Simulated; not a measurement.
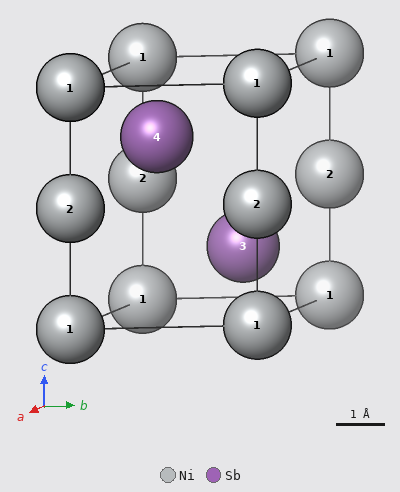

Figure 1. The input geometry (spheres-only view of the cell of the calculation, seen slightly off an axis; atoms are numbered from 1 in the order of the input). An atom can appear more than once, as a periodic image.

# NiSb: band-structure calculation

The run: band-structure calculation of NiSb (P6₃/mmc, 4 atoms in the cell). Method and program: DFT r2SCAN, scalar-relativistic, plane waves, PAW, no spin polarisation.

The structure derives from an entry of the Crystallography Open Database. Figures and captions count atoms from 1; the log counts them from 0 in places.

## The input
```yaml
crystal:
  lattice:
    - [3.9308778408, 0.0, 0.0]
    - [-1.9654389204, 3.4042400693, 0.0]
    - [0.0, 0.0, 5.1204995265]
  atoms:
    - { symbol: Ni, position: [0.0, 0.0, 0.0] }
    - { symbol: Ni, position: [0.0, 0.0, 0.5] }
    - { symbol: Sb, position: [0.3333333333, 0.6666666667, 0.25] }
    - { symbol: Sb, position: [0.6666666667, 0.3333333333, 0.75] }
basis:
  ecutwfc: 500
kpoints:
  mp_grid: { grid: [12, 12, 8] }
  band_path:
    path:
      - [[0.0, 0.0, 0.0], [0.5, 0.0, 0.0], [0.33333333, 0.33333333, 0.0], [0.0, 0.0, 0.0], [0.0, 0.0, 0.5], [0.5, 0.0, 0.5], [0.33333333, 0.33333333, 0.5], [0.0, 0.0, 0.5]]
      - [[0.5, 0.0, 0.5], [0.5, 0.0, 0.0]]
      - [[0.33333333, 0.33333333, 0.5], [0.33333333, 0.33333333, 0.0]]
    npoints: 14
hamiltonian:
  xc: r2scan
scf:
  occupations: { method: gaussian, width: 0.1 }
  n_extra_bands: 10
output:
  forces: true
  stress: true
  eigenvalues: true
  populations: true
  dos: { projected: true, de: 0.02, nscf_kmesh: { grid: [18, 18, 12] } }
  bader: true
  write_density: true
  write_potential: true
  elf: true
  volumetric_format: npy
```

Machine: 1 thread of Arm Neoverse V2, 24 GiB of memory available, shared host.

Run as:
```bash
dft run input.yaml --threads 1 --pin off --max-ram 2560MiB --backend cpu --events-out ev --progress --plain --runs-dir out
```

## Log
```
scf.n_extra_bands = 10 over 33 filled bands (N_el = 66.0): the run solves 43 bands
Engine: dft, aarch64-unknown-linux-gnu
Pseudopotentials: kind: paw
Pseudopotential: Ni, paw, valence charge 18, recommended cutoff 500 eV (meta_gga), Ni.paw
Pseudopotential: Sb, paw, valence charge 15, recommended cutoff 500 eV (meta_gga), Sb.paw
Functional definition: r2SCAN
  parameter k0 = 0.174
  parameter k1 = 0.065
  parameter a1 = 4.9479
  exchange = r2scan_x(k0 = k0, k1 = k1, a1 = a1)
  correlation = r2scan_c
Crystal: 4 atoms, lattice volume = 68.521 Å³
Basis set: ecut = 500 eV, 1729 PW (Γ), exchange–correlation on 120×120×160 points (64 copies of the dense FFT grid, shifted against one another)
Bands: 43, of which v1, the nominal top of the filled ones, is band 33 counted from 1 (32 counted from 0)
Symmetry: 24 space group operations
Space group: P63/mmc (ITA 194), of the structure as read, at distance tolerance 4.1e-5 Å
k-points: 95 of 1152
Non-local potential: Ni, projectors of the file, l = 0: 3, l = 1: 2, l = 2: 3, l = 3: 1
Non-local potential: Sb, projectors of the file, l = 0: 2, l = 1: 2, l = 2: 2, l = 3: 2
PAW form: soft (Blöchl's): semilocal exchange-correlation on the pseudo side does not see the compensation charge
PAW frozen core: Ni, regenerated for the run's functional (the file was generated under x = pbe(κ = 0.804, μ = 0.2195149727645171), c = pbe(β = 0.06672455060314922))
PAW frozen core: Sb, regenerated for the run's functional (the file was generated under x = pbe(κ = 0.804, μ = 0.2195149727645171), c = pbe(β = 0.06672455060314922))
PAW one-centre angular grid: Ni, 590 points (default); XC on 160 Gauss nodes
PAW one-centre angular grid: Sb, 590 points (default); XC on 160 Gauss nodes
Initial density: superposition of atomic densities (neutral atoms: chi_scale 0, normalization atom), corrected by the library's trained network
Initial wavefunctions: pseudopotential atomic-orbital guess
Functional: x = r2scan, c = r2scan; τ floored in thin density (d = 2e-4 eV/Å³)
SCF iter   1: F=—  HF=-24689.744139 eV  |F-HF|=—  |Δ(HF+E_count)|=         —  Δρ=2.88e-2  dr2=4.53e-1  dr2_τ=1.03e-1  ethr=1.77e-3  ⟨swp⟩=6.3  Hψ=16676  notcnv=0  defer=114
preconditioner: auto → Kerker (q_TF=auto, 2.711 Å⁻¹)  [metal: Δε(μ)=0.065 eV  Ē_g=20.577 eV  σ=0.100 eV  W_gap=0.34  n_scr=22 (ndim 8)  ℏωp=31.7 eV  f_vac=0.006  D(μ)=1.18/eV (n_scr^D=2)]
SCF iter   2: F=—  HF=-24689.896316 eV  |F-HF|=—  |Δ(HF+E_count)|=   1.52e-1  Δρ=2.60e-2  dr2=2.55e-1  dr2_τ=2.42e-3  ethr=6.87e-4  ⟨swp⟩=2.4  Hψ=6605  notcnv=0  defer=371
SCF iter   3: F=—  HF=-24689.858800 eV  |F-HF|=—  |Δ(HF+E_count)|=   3.75e-2  Δρ=8.22e-3  dr2=3.79e-2  dr2_τ=1.64e-4  ethr=3.87e-4  ⟨swp⟩=2.1  Hψ=5339  notcnv=0  defer=371
SCF iter   4: F=—  HF=-24689.854779 eV  |F-HF|=—  |Δ(HF+E_count)|=   4.02e-3  Δρ=2.98e-3  dr2=2.63e-3  dr2_τ=4.26e-5  ethr=5.75e-5  ⟨swp⟩=1.1  Hψ=4802  notcnv=0  defer=371
SCF iter   5: F=—  HF=-24689.855027 eV  |F-HF|=—  |Δ(HF+E_count)|=   2.48e-4  Δρ=8.04e-4  dr2=2.72e-4  dr2_τ=9.57e-6  ethr=3.99e-6  ⟨swp⟩=2.0  Hψ=6040  notcnv=0  defer=371
SCF iter   6: F=—  HF=-24689.855141 eV  |F-HF|=—  |Δ(HF+E_count)|=   1.13e-4  Δρ=8.36e-4  dr2=3.17e-4  dr2_τ=1.01e-6  ethr=4.13e-7  ⟨swp⟩=2.0  Hψ=5821  notcnv=0  defer=371
SCF iter   7: F=—  HF=-24689.855148 eV  |F-HF|=—  |Δ(HF+E_count)|=   6.87e-6  Δρ=6.04e-4  dr2=1.56e-4  dr2_τ=6.66e-7  ethr=4.13e-7  ⟨swp⟩=1.0  Hψ=3714  notcnv=0  defer=371
SCF iter   8: F=—  HF=-24689.855134 eV  |F-HF|=—  |Δ(HF+E_count)|=   1.38e-5  Δρ=1.65e-4  dr2=1.01e-5  dr2_τ=3.39e-8  ethr=2.37e-7  ⟨swp⟩=1.1  Hψ=3765  notcnv=0  defer=371
SCF iter   9: F=—  HF=-24689.855132 eV  |F-HF|=—  |Δ(HF+E_count)|=   1.59e-6  Δρ=5.42e-5  dr2=1.08e-6  dr2_τ=5.17e-9  ethr=1.53e-8  ⟨swp⟩=2.3  Hψ=4998  notcnv=0  defer=371
SCF iter  10: F=-24689.855132 eV  HF=-24689.855132 eV  |F-HF|=1.12e-9  |Δ(HF+E_count)|=   3.08e-8  Δρ=6.14e-6  dr2=1.36e-8  dr2_τ=1.81e-10  ethr=1.52e-10  ⟨swp⟩=12.5  Hψ=34136  notcnv=0
SCF 1 converged in 10 iterations: F = -24689.855132 eV  dr2 = 1.36e-8
  greatest PAW one-centre occupation: 1.001 electrons in one spin orbital (limit 2), on the Ni atom at site 0 (counted from 0), in its partial waves of l = 1
```

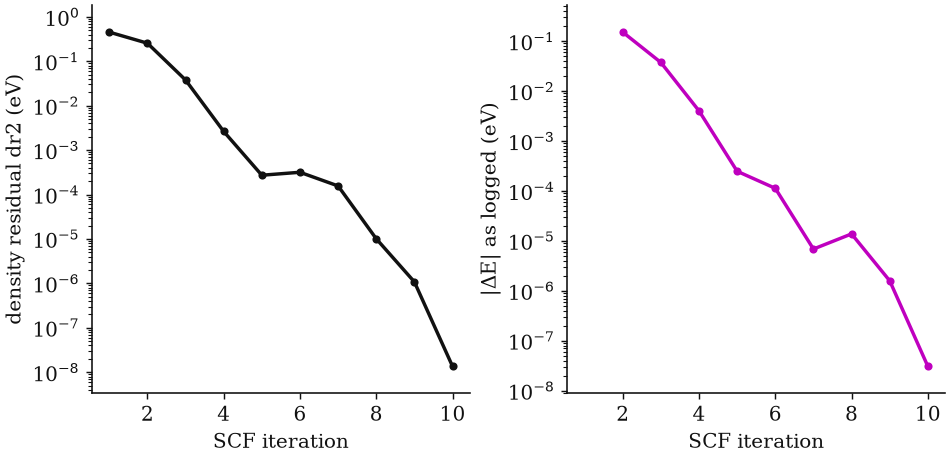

Figure 2. Convergence of the self-consistent field: density residual dr2 and size of the energy change against the SCF iteration. The residual falls almost steadily, with no more than small rises.

```
NSCF: frozen V_eff on 129 k-points
NSCF: frozen V_eff on 259 k-points
SCF converged after 10 iterations
Free energy (F): -24689.855132 eV
Harris-Foulkes:  -24689.855132 eV  (|F-HF|=1.12e-9)
Internal energy: -24689.847999 eV  (E = F + TS)
E sigma→0 (E₀):  -24689.851566 eV
Entropy (-TS):   -0.007134 eV (-1.783 meV/atom)
Fermi energy:    15.213333 eV
--- Per-component energies (eV) ---
  E_band       = -933.220795
  E_kinetic    = 985.972189
  E_local      = -11100.968693  (includes V_loc(G=0)·N_el)
  E_nonlocal   = 2020.151599
  E_hartree    = 4866.291695
  E_xc         = -413.359980
  E_vxc        = -441.237344  (∫ρ·V_xc dr)
  E_paw        = -12506.643266  (= ΣΔE_a)
  E_vpaw       = -2160.920451  (= ΣTr[D̂ρ^β])
  E_aug_tail   = 0.000464  (compensation charges beyond the density's cutoff)
  E_vtau       = 31.207378  (kinetic-family band-sum trace: ∫τ·v_τ [+ j·A + Jᵃ·Aᵃ] dr)
  E_ewald      = -8541.703943
  E_core_change = 0.411937  (= ΣΔE_core)
  E_smearing   = -0.007134  (= −TS)
  E_closure    = -0.000000  (closes the sum)
  Σ components = -24689.855132   (vs F -24689.855132, Δ=0.00e0)
--- Forces (eV/Å), atoms counted from 1 ---
  atom   1  Ni     0.00000000    -0.00000000    -0.00000000
  atom   2  Ni     0.00000000    -0.00000000     0.00000000
  atom   3  Sb    -0.00000000    -0.00000000     0.00000000
  atom   4  Sb    -0.00000000     0.00000000     0.00000000
  max |Σ_I F_I| component: 1.39e-17 eV/Å
--- Stress (GPa, compression-positive) ---
        0.001303      -0.000000       0.000000
        0.000000       0.001303       0.000000
        0.000000       0.000000      -0.000031
  P = ⅓ Tr σ = 0.0009 GPa (0.009 kbar)
--- Band table (eV; the first three rows and the last of 95) ---
  k-point 0: bands = ["-91.7721", "-91.7640", "-50.7395", "-50.7395", "-50.7308", "-50.7308", "-50.7083", "-50.6179", "-14.9398", "-14.9398", "-14.9162", "-14.8983", "-14.8761", "-14.8761", "-14.8760", "-14.8760", "-14.8731", "-14.8731", "1.6067", "6.4788", "8.5721", "11.0621", "11.0621", "11.8862", "12.4491", "12.4491", "12.9669", "12.9669", "13.7828", "13.7828", "15.1144", "15.7146", "15.7146", "17.7473", "17.7473", "18.7281", "19.4576", "20.9230", "22.0076", "22.0076", "23.5331", "23.5331", "24.5689"]
  k-point 1: bands = ["-91.7718", "-91.7643", "-50.7391", "-50.7391", "-50.7311", "-50.7311", "-50.7049", "-50.6214", "-14.9385", "-14.9385", "-14.9154", "-14.8989", "-14.8846", "-14.8846", "-14.8749", "-14.8749", "-14.8670", "-14.8670", "1.7007", "5.8636", "9.2810", "11.1183", "11.1183", "11.9401", "12.4841", "12.4841", "12.8802", "12.8802", "13.6555", "13.6555", "15.0414", "15.9172", "15.9172", "17.7408", "17.7408", "18.8819", "18.9899", "21.0379", "21.7876", "21.7876", "23.0558", "23.0558", "24.2469"]
  k-point 2: bands = ["-91.7709", "-91.7652", "-50.7382", "-50.7382", "-50.7321", "-50.7321", "-50.6951", "-50.6312", "-14.9346", "-14.9346", "-14.9133", "-14.9006", "-14.8961", "-14.8961", "-14.8716", "-14.8716", "-14.8628", "-14.8628", "1.9818", "4.8535", "10.5253", "11.2832", "11.2832", "12.0834", "12.5857", "12.5857", "12.6270", "12.6270", "13.4082", "13.4082", "14.8988", "16.3784", "16.3784", "17.7053", "17.7053", "17.9396", "19.3191", "21.1957", "21.3821", "21.3821", "22.2258", "22.2258", "23.6273"]
  k-point 94: bands = ["-91.7680", "-91.7680", "-50.7356", "-50.7356", "-50.7354", "-50.7354", "-50.6631", "-50.6631", "-14.9288", "-14.9288", "-14.9116", "-14.9116", "-14.8788", "-14.8788", "-14.8668", "-14.8668", "-14.8661", "-14.8661", "5.2542", "5.2542", "9.3248", "9.3248", "9.7789", "9.7789", "12.3399", "12.3399", "13.0101", "13.0101", "13.0215", "13.0215", "13.7592", "13.7592", "13.7798", "13.7798", "19.6570", "19.6570", "23.0247", "23.0247", "23.4839", "23.4839", "24.1077", "24.1077", "24.9396"]
--- Löwdin populations: 4 sites ---
  site symbol       q [e]
     0     Ni     17.6407
     1     Ni     17.6407
     2     Sb     15.1234
     3     Sb     15.1234
  spilling = 0.007150 (of n_electrons = 66.000000)
--- Bader charges: 4 sites ---
  site symbol  charge [e]  shift [e]
     0     Ni     -0.2013     0.0058
     1     Ni     -0.2013     0.0058
     2     Sb      0.2014     0.0058
     3     Sb      0.2013     0.0058
  estimated error of the sums over rays = 4.5e-4 e
```

## File bader_charges.tsv
```
# site	symbol	x_ang	y_ang	z_ang	partial_charge_e	electrons	volume_ang3	relative_density_drop	shared_charge_e	partial_wave_shift_e
# quadrature_error_electrons = 4.5e-4
0	Ni	0.0000	0.0000	0.0000	-0.20134	28.20134	12.77	-	-0.20134	0.00575
1	Ni	0.0000	0.0000	2.5602	-0.20134	28.20134	12.77	-	-0.20134	0.00575
2	Sb	0.0000	2.2695	1.2801	0.20135	50.79865	21.49	-	0.20135	0.00575
3	Sb	1.9654	1.1347	3.8404	0.20133	50.79867	21.49	-	0.20133	0.00575
```

## File populations.tsv
```
# site	symbol	l	j	q
# orbitals = lowdin
# n_electrons = 66.000000
# spilling = 0.007150
0	Ni	0_3S	-	1.993568
0	Ni	0_4S	-	0.656686
0	Ni	1_3P	-	5.997323
0	Ni	2_3D	-	8.993090
1	Ni	0_3S	-	1.993568
1	Ni	0_4S	-	0.656686
1	Ni	1_3P	-	5.997323
1	Ni	2_3D	-	8.993090
2	Sb	0_5S	-	1.703470
2	Sb	1_5P	-	3.423154
2	Sb	2_4D	-	9.996760
3	Sb	0_5S	-	1.703470
3	Sb	1_5P	-	3.423154
3	Sb	2_4D	-	9.996760
```

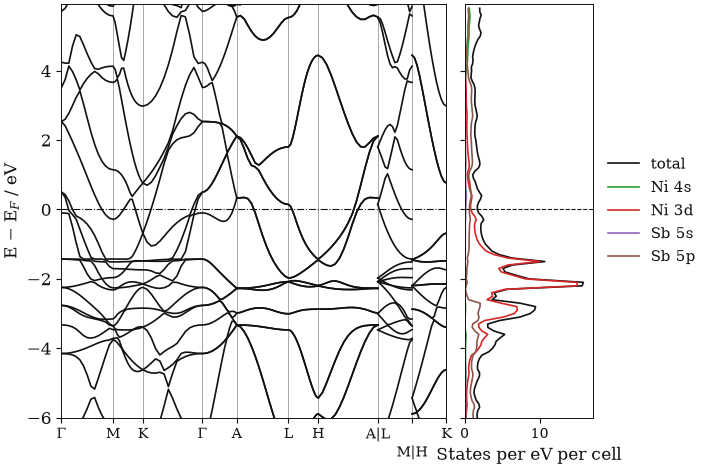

Figure 3. Band structure along Γ–M–K–Γ–A–L–H–A|L–M|H–K and density of states (projected on Löwdin-orthogonalised atomic shells), with energies from the Fermi level. Bands cross the Fermi level: a metal at this level of theory.

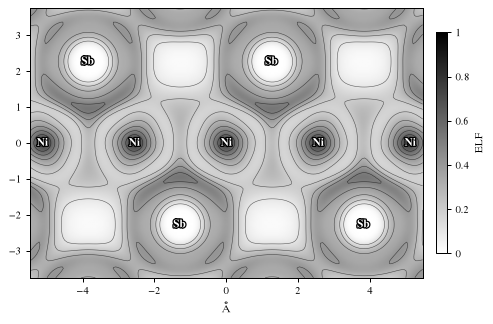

Figure 4. ELF on the (110) plane of the conventional cell. Ni–Ni (2.56 Å): the ELF is about 0.25 at the midpoint; no shared electron pair. Ni–Sb (2.61 Å): the ELF is about 0.50 at the midpoint, which marks metallic bonding. The strong features right at Ni lie inside the PAW spheres (semicore, d or f shells) and say nothing about bonding. The plotted fields are those of the smooth pseudo-waves, so they aren't physical inside the PAW spheres.

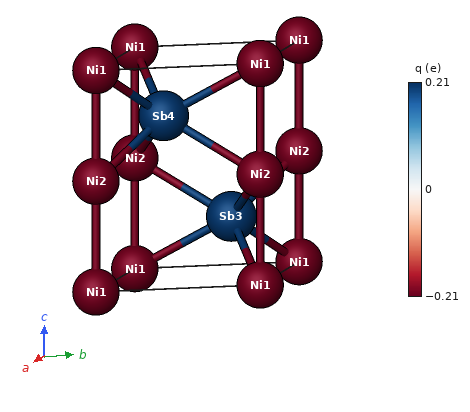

Figure 5. Bader charges, as the colour of each atom (ball-and-stick view of the cell of the calculation, seen slightly off an axis; atoms are numbered from 1 in the order of the input). By element: Ni −0.20 and Sb +0.20 e.

## Key numbers

- outcome: converged
- space group (tolerance 0.01 Å): P6₃/mmc (194)
- electrons treated: 66
- free energy: −24689.8551 eV
- Fermi energy: 15.213 eV
- gap on the k-point mesh: none (metallic)
- pressure: 0.00 GPa
- largest force (length of the vector): under 0.001 eV/Å
- wall time: 1.9 min
- peak memory: 0.86 GiB

## Notes

The run has no spin polarisation, so a magnetic state may lie lower.
